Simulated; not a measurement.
## Ti3In: an electron-density study

Space group P6_3/mmc. The cell comes from a database of computed structures, not from a measurement.

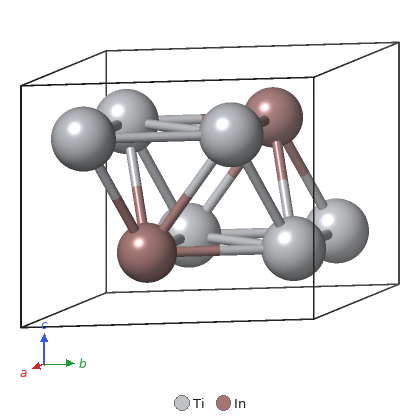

The conventional cell.

```
Ti In
1.0
     5.90294    0.00000    0.00000
    -2.95147    5.11209    0.00000
     0.00000    0.00000    4.77396
Ti In
6 2
Cartesian
  0.0000 1.6892 1.1935
  1.4886 4.2675 1.1935
  -1.4886 4.2675 1.1935
  2.9515 3.4229 3.5805
  1.4629 0.8446 3.5805
  4.4401 0.8446 3.5805
  0.0000 3.4081 3.5805
  2.9515 1.7040 1.1935
```

All numbers below come from an electronic-structure code, DFT PBE, scalar-relativistic, plane waves, PAW.

Core electrons are frozen (PAW), so the maps are meaningful between the atoms, not at the nuclei.

Part 1: Bonding charge

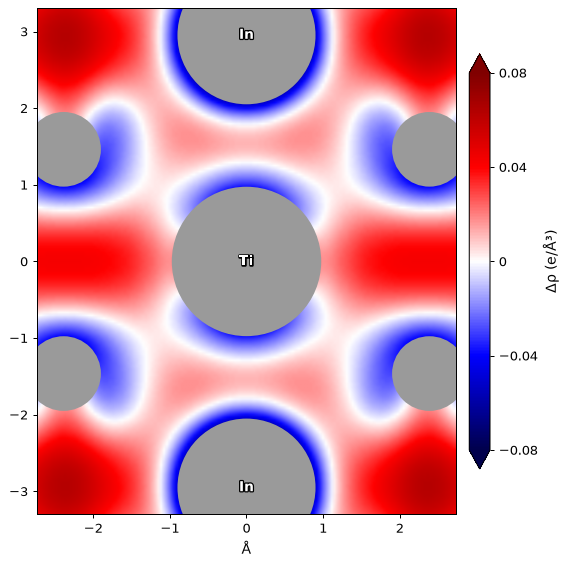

Density of the crystal less the sum of free-atom densities: a map on the (11̄0) plane of the conventional cell, with grey discs over the atomic cores. Cores are masked to 1.0 Å (Ti) and 0.9 Å (In).

> Read the map: where is density gained and where lost?

Ti–Ti (2.92 Å): Δρ is +0.011 e/Å³ at the midpoint (this contact isn't in the plane drawn).
- In–Ti (2.94 Å): Δρ is +0.008 e/Å³ at the midpoint.
- Over the whole cell, outside the masked cores, the largest gain, 0.06 e/Å³, lies 1.7 Å from a titanium nucleus and 2.3 Å from an indium one, and the largest loss lies at the edge of the masked core of In.
- The rearranged charge, half the integral of |Δρ|, is about 0.19 e an atom.

Part 2: One group of states

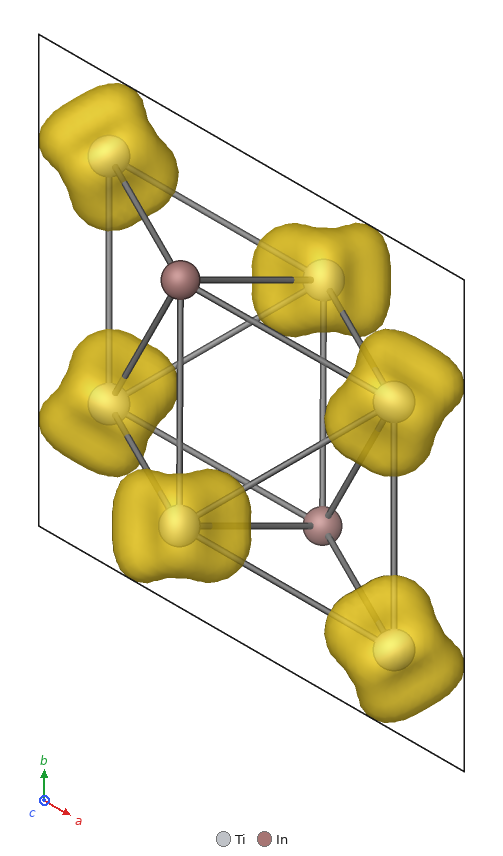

Density of the Kohn–Sham states from −1.2 to 0.0 eV about the Fermi level (the filled states just under the Fermi level), scaled to one electron a cell: yellow surface at 0.015 1/Å³, in the conventional cell seen along the c axis.

> What is the character of these states?

Löwdin projections on the PAW files' atomic orbitals give Ti 3d (85 %) and In 5p (10 %). In space (atomic cells sized by Bader volumes) the density divides as Ti about 85 % and In about 15 %.

Part 3: Change of volume

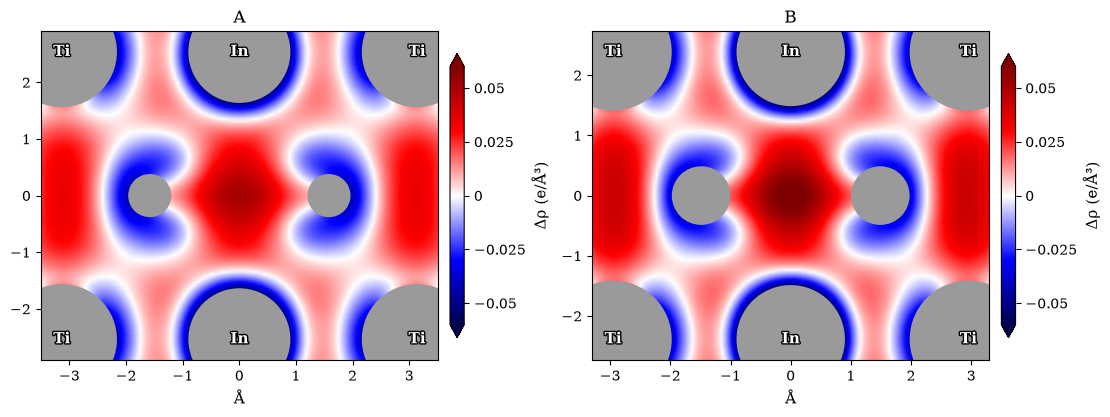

Ti3In: deformation density on the (100) plane of the conventional cell at two volumes, with the same fractional coordinates and one colour scale. Grey discs cover the cores.

> Which panel is the larger cell, by how much, and what changes?

A is the larger cell: A has 120 % of the volume of B. From B to A, In–Ti goes from 2.94 to 3.13 Å, and Δρ at its midpoint from +0.008 to +0.007 e/Å³. The pressure is 1 GPa in B and −13 GPa in A. The rearranged charge is 0.19 e an atom in B and 0.19 e in A.

Part 4: Putting it together

The two pressures give a mean stiffness −ΔP/Δln V of about 78 GPa over this range, with the atoms held at their fractional positions.

Run times: 3 timed runs behind this (inputs of 8 atoms) took 63 to 88 s of wall time each, on 2 threads of Arm Neoverse N1. Launch command: `dft run input.yaml --threads 2 --pin off --max-ram 4096MiB --backend cpu --events-out ev --progress --plain --runs-dir out`. The hosts were shared, so the times are rough. The program was a development build.
